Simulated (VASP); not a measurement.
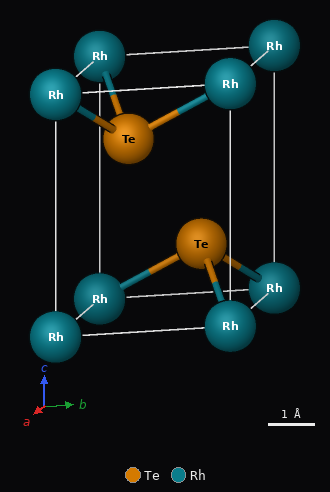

Figure 1. The structure as given in the input (ball-and-stick view of the cell of the calculation, seen slightly off an axis). Near neighbours in the crystal (not all of them lie inside the picture): Te has 3 Rh at 2.66 Å; Rh has 6 Te at 2.66 Å.

Run report: RhTe2, geometry relaxation (part 1 of 2)

- system: RhTe2 (P-3m1, 3 atoms in the cell)
- method: Kohn-Sham DFT of a periodic cell, PBE, VASP PAW PBE potentials, recommended, no spin polarisation (VASP 6.6.1)

The structure derives from an entry of the Crystallography Open Database. It belongs to a series of runs on one base structure; here: strain = 0.01.

## OSZICAR
```
N       E                     dE             d eps       ncg     rms          rms(c)
DAV:   1     0.155476743127E+03    0.15548E+03   -0.14213E+04  1680   0.139E+03
DAV:   2    -0.900845582614E+01   -0.16449E+03   -0.16229E+03  1720   0.307E+02
DAV:   3    -0.148357552495E+02   -0.58273E+01   -0.57308E+01  1632   0.565E+01
DAV:   4    -0.149282191746E+02   -0.92464E-01   -0.92314E-01  1671   0.691E+00
DAV:   5    -0.149301857635E+02   -0.19666E-02   -0.19665E-02  1571   0.923E-01    0.108E+01
RMM:   6    -0.147620692980E+02    0.16812E+00   -0.31644E-01  1360   0.501E+00    0.601E+00
RMM:   7    -0.147642519545E+02   -0.21827E-02   -0.31651E-01  1368   0.259E+00    0.211E+00
RMM:   8    -0.147176523406E+02    0.46600E-01   -0.15271E-01  1360   0.342E+00    0.448E-01
RMM:   9    -0.147166401154E+02    0.10122E-02   -0.17898E-02  1368   0.909E-01    0.169E-01
RMM:  10    -0.147168179049E+02   -0.17779E-03   -0.19313E-03  1402   0.321E-01    0.102E-01
RMM:  11    -0.147168661602E+02   -0.48255E-04   -0.32865E-04  1381   0.158E-01    0.290E-02
RMM:  12    -0.147168626016E+02    0.35586E-05   -0.15039E-04  1398   0.866E-02    0.114E-02
RMM:  13    -0.147168649725E+02   -0.23709E-05   -0.27608E-05  1495   0.400E-02    0.688E-03
RMM:  14    -0.147168637566E+02    0.12159E-05   -0.45649E-06  1377   0.150E-02    0.221E-03
RMM:  15    -0.147168638611E+02   -0.10445E-06   -0.10749E-06  1239   0.764E-03    0.797E-04
RMM:  16    -0.147168638485E+02    0.12538E-07   -0.19410E-07   854   0.347E-03
   1 F= -.14716864E+02 E0= -.14711080E+02  d E =-.147169E+02
       N       E                     dE             d eps       ncg     rms          rms(c)
DAV:   1    -0.147186543349E+02   -0.17905E-02   -0.57786E-02  1400   0.121E+00    0.120E-01
RMM:   2    -0.147187861756E+02   -0.13184E-03   -0.15897E-03  1360   0.249E-01    0.586E-02
RMM:   3    -0.147187992387E+02   -0.13063E-04   -0.16185E-04  1366   0.101E-01    0.403E-02
RMM:   4    -0.147187996386E+02   -0.39986E-06   -0.37703E-05  1365   0.511E-02    0.291E-02
RMM:   5    -0.147187970912E+02    0.25474E-05   -0.13314E-05  1389   0.329E-02    0.477E-03
RMM:   6    -0.147187973737E+02   -0.28257E-06   -0.29225E-06  1342   0.124E-02    0.581E-03
RMM:   7    -0.147187971674E+02    0.20636E-06   -0.45290E-07  1027   0.466E-03    0.258E-03
RMM:   8    -0.147187970527E+02    0.11466E-06   -0.74924E-08   801   0.216E-03    0.148E-03
RMM:   9    -0.147187970158E+02    0.36920E-07   -0.23556E-08   760   0.124E-03
   2 F= -.14718797E+02 E0= -.14713128E+02  d E =-.193317E-02
       N       E                     dE             d eps       ncg     rms          rms(c)
DAV:   1    -0.147192364067E+02   -0.43935E-03   -0.14883E-01  1367   0.195E+00    0.190E-01
RMM:   2    -0.147195809861E+02   -0.34458E-03   -0.41041E-03  1360   0.397E-01    0.917E-02
RMM:   3    -0.147196167516E+02   -0.35766E-04   -0.40374E-04  1365   0.157E-01    0.644E-02
RMM:   4    -0.147196213680E+02   -0.46163E-05   -0.94020E-05  1366   0.800E-02    0.448E-02
RMM:   5    -0.147196165533E+02    0.48147E-05   -0.34997E-05  1390   0.535E-02    0.810E-03
RMM:   6    -0.147196172567E+02   -0.70340E-06   -0.73687E-06  1466   0.196E-02    0.944E-03
RMM:   7    -0.147196169447E+02    0.31193E-06   -0.12155E-06  1258   0.788E-03    0.399E-03
RMM:   8    -0.147196167728E+02    0.17192E-06   -0.19490E-07   862   0.334E-03    0.238E-03
RMM:   9    -0.147196167193E+02    0.53530E-07   -0.42708E-08   786   0.168E-03
   3 F= -.14719617E+02 E0= -.14714189E+02  d E =-.275287E-02
       N       E                     dE             d eps       ncg     rms          rms(c)
DAV:   1    -0.147196598140E+02   -0.43041E-04   -0.61026E-03  1381   0.395E-01    0.381E-02
RMM:   2    -0.147196752500E+02   -0.15436E-04   -0.16827E-04  1360   0.803E-02    0.186E-02
RMM:   3    -0.147196773397E+02   -0.20897E-05   -0.16306E-05  1365   0.315E-02    0.129E-02
RMM:   4    -0.147196783044E+02   -0.96471E-06   -0.38219E-06  1362   0.161E-02    0.863E-03
RMM:   5    -0.147196788629E+02   -0.55854E-06   -0.14442E-06  1346   0.109E-02    0.161E-03
RMM:   6    -0.147196788666E+02   -0.36075E-08   -0.29279E-07   932   0.398E-03
   4 F= -.14719679E+02 E0= -.14714198E+02  d E =-.281502E-02
```

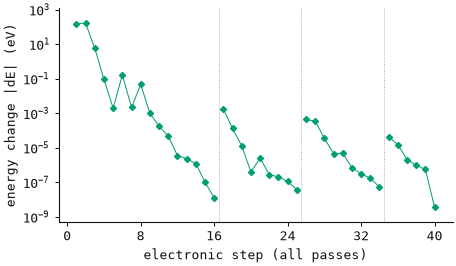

Figure 2. Convergence of the self-consistent field: energy change |dE| against the electronic step. Each stretch between dotted lines is the SCF of one geometry step of a relaxation. The 4 ionic steps take 6 to 16 electronic steps each. The density is held fixed in the first few steps, and dE rises again when its update begins.

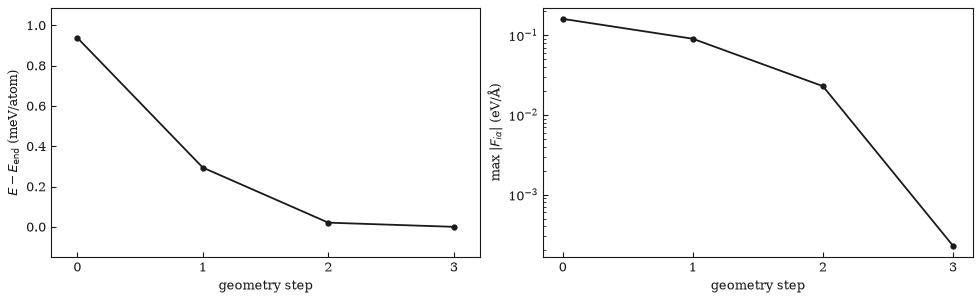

Figure 3. Progress of the relaxation, step by step (steps are counted from 0).

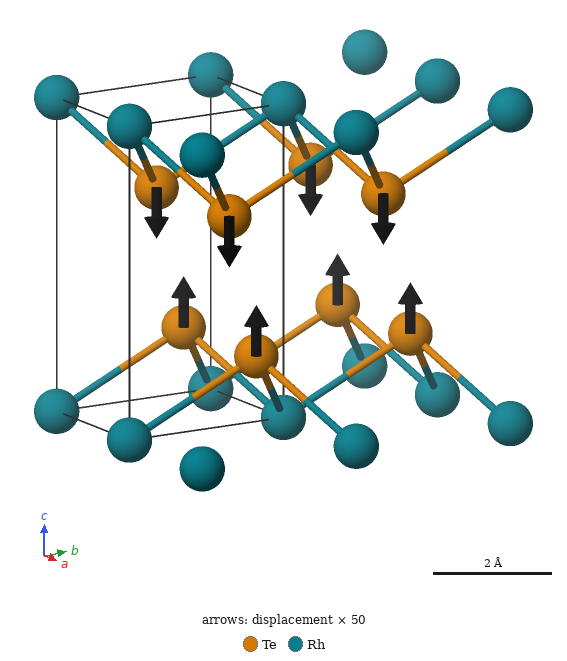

Figure 4. The starting structure with the displacements as black arrows, magnified 50 times (ball-and-stick view of the cell of the calculation, repeated 2 × 2 × 1, seen slightly off an axis). The largest moves, 0.018 Å, are those of Te1 and Te2. Rh stays in place. The cell stays as it was. Distances before and after: Te1–Rh3 2.656 → 2.665 Å. The space group stays P-3m1 (No. 164). After 3 geometry steps the energy has fallen by 0.9 meV per atom. Largest force component: 0.16 eV/Å at the start, 0.00023 eV/Å at the end. (Atoms are counted from 1 in the order of the input.)

## Parts of OUTCAR
```
SYSTEM = Te2Rh
   PREC = Accurate
   ENCUT = 520
   EDIFF = 1E-7
   ISMEAR = -1
   LREAL = .False.
   LASPH = .True.
   NELM = 80
   ISIF = 2
   GGA = PE
   IBRION = 2
   NSW = 60
   EDIFFG = -0.01

 ion  position               nearest neighbor table
   1  0.667  0.333  0.750-   3 2.66   3 2.66   3 2.66   2 3.54   2 3.54   2 3.54   2 3.54   2 3.54
                             2 3.54
   2  0.333  0.667  0.250-   3 2.66   3 2.66   3 2.66   1 3.54   1 3.54   1 3.54   1 3.54   1 3.54
                             1 3.54
   3  0.000  0.000  0.000-   1 2.66   2 2.66   2 2.66   1 2.66   1 2.66   2 2.66

  LATTYP: Found a hexagonal cell.
 ALAT       =     3.9592000000
 C/A-ratio  =     1.3664376642

  Lattice vectors:

 A1 = (   3.9592000000,   0.0000000000,   0.0000000000)
 A2 = (  -1.9796000000,   3.4287677786,   0.0000000000)
 A3 = (   0.0000000000,   0.0000000000,   5.4100000000)

Analysis of symmetry for initial positions (statically):
=====================================================================
 Subroutine PRICEL returns:
 Original cell was already a primitive cell.

 Routine SETGRP: Setting up the symmetry group for a
 hexagonal supercell.

 Subroutine GETGRP returns: Found 12 space group operations
 (whereof 12 operations were pure point group operations)
 out of a pool of 24 trial point group operations.

The static configuration has the point symmetry D_3d.

Analysis of symmetry for dynamics (positions and initial velocities):
=====================================================================
 Subroutine PRICEL returns:
 Original cell was already a primitive cell.

 Routine SETGRP: Setting up the symmetry group for a
 hexagonal supercell.

 Subroutine GETGRP returns: Found 12 space group operations
 (whereof 12 operations were pure point group operations)
 out of a pool of 24 trial point group operations.

The dynamic configuration has the point symmetry D_3d.

 Subroutine INISYM returns: Found 12 space group operations
 (whereof 12 operations are pure point group operations),
 and found     1 'primitive' translations

----------------------------------------------------------------------------------------

                                     Primitive cell

  volume of cell :      73.4417

  direct lattice vectors                    reciprocal lattice vectors
     3.959200000  0.000000000  0.000000000     0.252576278  0.145824982  0.000000000
    -1.979600000  3.428767779  0.000000000     0.000000000  0.291649964  0.000000000
     0.000000000  0.000000000  5.410000000     0.000000000  0.000000000  0.184842884

  length of vectors
     3.959200000  3.959200000  5.410000000     0.291649964  0.291649964  0.184842884

  position of ions in fractional coordinates (direct lattice)
     0.666666667  0.333333333  0.750000000
     0.333333333  0.666666667  0.250000000
     0.000000000  0.000000000  0.000000000

  ion indices of the primitive-cell ions
   primitive index   ion index
                 1           1
                 2           2
                 3           3

----------------------------------------------------------------------------------------

 KPOINTS: regular mesh

Automatic generation of k-mesh.
 Grid dimensions read from file:
 generate k-points for:    8    8    5

 Generating k-lattice:

  Cartesian coordinates                     Fractional coordinates (reciprocal lattice)
     0.031572035  0.018228123  0.000000000     0.125000000  0.000000000  0.000000000
     0.000000000  0.036456246  0.000000000     0.000000000  0.125000000  0.000000000
     0.000000000  0.000000000  0.036968577     0.000000000  0.000000000  0.200000000

  Length of vectors
     0.036456246  0.036456246  0.036968577

  Shift w.r.t. Gamma in fractional coordinates (k-lattice)
     0.000000000  0.000000000  0.000000000

 Subroutine IBZKPT returns following result:
 ===========================================

 Found     40 irreducible k-points:

 Following reciprocal coordinates:
            Coordinates               Weight
  0.000000  0.000000  0.000000      1.000000
  0.125000  0.000000  0.000000      6.000000
  0.250000  0.000000  0.000000      6.000000
  0.375000 -0.000000  0.000000      6.000000
  0.500000  0.000000  0.000000      3.000000
  0.125000  0.125000  0.000000      6.000000
  0.250000  0.125000  0.000000     12.000000
  0.375000  0.125000  0.000000     12.000000
  0.250000  0.250000  0.000000      6.000000
  0.375000  0.250000  0.000000      6.000000
  0.000000  0.000000  0.200000      2.000000
  0.125000  0.000000  0.200000      6.000000
  0.000000  0.125000  0.200000      6.000000
  0.250000  0.000000  0.200000      6.000000
  0.000000  0.250000  0.200000      6.000000
  0.375000 -0.000000  0.200000      6.000000
  0.000000  0.375000  0.200000      6.000000
  0.500000  0.000000  0.200000      6.000000
  0.125000  0.125000  0.200000     12.000000
  0.250000  0.125000  0.200000     12.000000
 -0.125000  0.375000  0.200000     12.000000
  0.375000  0.125000  0.200000     12.000000
 -0.125000  0.500000  0.200000     12.000000
  0.250000  0.250000  0.200000     12.000000
 [... further k-points ...]
   k-points           NKPTS =     40   k-points in BZ     NKDIM =     40   number of bands    NBANDS=     17
   number of dos      NEDOS =    301   number of ions     NIONS =      3
   total plane-waves  NPLWV =  36000
   dimension x,y,z NGX =    30 NGY =   30 NGZ =   40
   dimension x,y,z NGXF=    60 NGYF=   60 NGZF=   80
   ions per type =               2   1
   NGX,Y,Z   is equivalent  to a cutoff of  12.60, 12.60, 12.29 a.u.
   NGXF,Y,Z  is equivalent  to a cutoff of  25.19, 25.19, 24.58 a.u.
 SYSTEM =  Te2Rh
   PREC   = accura    normal or accurate (medium, high low for compatibility)
   ISTART =      0    job   : 0-new  1-cont  2-samecut
   ICHARG =      2    charge: 1-file 2-atom 10-const
   ISPIN  =      1    spin polarized calculation?
   LNONCOLLINEAR =      F non collinear calculations
   LSORBIT =      F    spin-orbit coupling
   LASPH  =      T    aspherical Exc in radial PAW
   ENCUT  =  520.0 eV  38.22 Ry    6.18 a.u.   7.36  7.36 10.06*2*pi/ulx,y,z
   NELM   =     80;   NELMIN=  2; NELMDL= -5     # of ELM steps
   EDIFF  = 0.1E-06   stopping-criterion for ELM
   LREAL  =      F    real-space projection
   EDIFFG = -.1E-01   stopping-criterion for IOM
   NSW    =     60    number of steps for IOM
   IBRION =      2    ionic relax: 0-MD 1-quasi-New 2-CG
   NFREE  =      1    steps in history (QN), initial steepest desc. (CG)
   ISIF   =      2    stress and relaxation
   ISYM   =      2    0-nonsym 1-usesym 2-fastsym
   POTIM  = 0.5000    time-step for ionic-motion
   TEBEG  =    0.0;   TEEND  =   0.0 temperature during run
   PSTRESS=    0.0 pullay stress
   NELECT =      27.0000    total number of electrons
   NUPDOWN=      -1.0000    fix difference up-down
   EMIN   =  10.00;   EMAX   =-10.00  energy-range for DOS
   EFERMI =   0.00;   METHOD = LEGACY
   ISMEAR =    -1;   SIGMA  =   0.05  broadening in eV -4-tet -1-fermi 0-gaus
   EFERMI_NEDOS =   21; number of points for ismear=-14 and -15
   IALGO  =     68    algorithm
   IMIX   =      4    mixing-type and parameters
     AMIX     =   0.40;   BMIX     =  1.00
     AMIX_MAG =   1.60;   BMIX_MAG =  1.00
  volume/ion in A,a.u.               =      24.48       165.20
  Fermi-wavevector in a.u.,A,eV,Ry     =   1.172776  2.216226 18.713509  1.375404
  Thomas-Fermi vector in A             =   2.309200
   LORBIT       =      0    0 simple, 1 ext, 2 COOP (PROOUT), +10 PAW based schemes
   GGA     = PE    functional components
   LHFCALC =     F    Hartree Fock is set to
   AEXX    =    0.0000 exact exchange contribution
   IVDW    =     0    specifies the selected vdW correction
   LEPSILON=     F    determine dielectric tensor
   LRPA    =     F    only Hartree local field effects (RPA)
 conjugate gradient relaxation of ions
 non-spin polarized calculation
 RMM-DIIS sequential band-by-band and
  energy-cutoff  :      520.00
  volume of cell :       73.44
 maximum number of plane-waves:      2006
 NGX is ok and might be reduce to    30
   NGX = 15   NGY = 15   NGZ = 21

--------------------------------------- Ionic step        1  -------------------------------------------

 number of electron      27.0000011 magnetization

 Free energy of the ion-electron system (eV)
  ---------------------------------------------------
  ext. energy  EPLUGINS =         0.00000000
  ---------------------------------------------------
  free energy    TOTEN  =       -14.71686385 eV

  energy without entropy =      -14.70529593  energy(sigma->0) =      -14.71107989

------------------------ aborting loop because EDIFF is reached ----------------------------------------

  FORCE on cell =-STRESS in cart. coord.  units (eV):
  Direction    XX          YY          ZZ          XY          YZ          ZX
  --------------------------------------------------------------------------------------
  -------------------------------------------------------------------------------------
  Total        0.5089816      0.5089816      0.6320915      0.0000000      0.0000000     -0.0000000
  in kB       11.1037549     11.1037549     13.7894749      0.0000000      0.0000000     -0.0000000
  external PRESSURE =      11.9989949 kB  Pullay stress =       0.0000000 kB

 VOLUME and BASIS-vectors are now :
```

Time and hardware: the PBE relaxation behind this (3 atoms in its input) needed 76 s (wall time) on one MPI rank of Intel Xeon 6975P-C (Granite Rapids). Command: `mpirun -np 1 vasp_std > vasp.out`. The host was shared, so the time is rough.
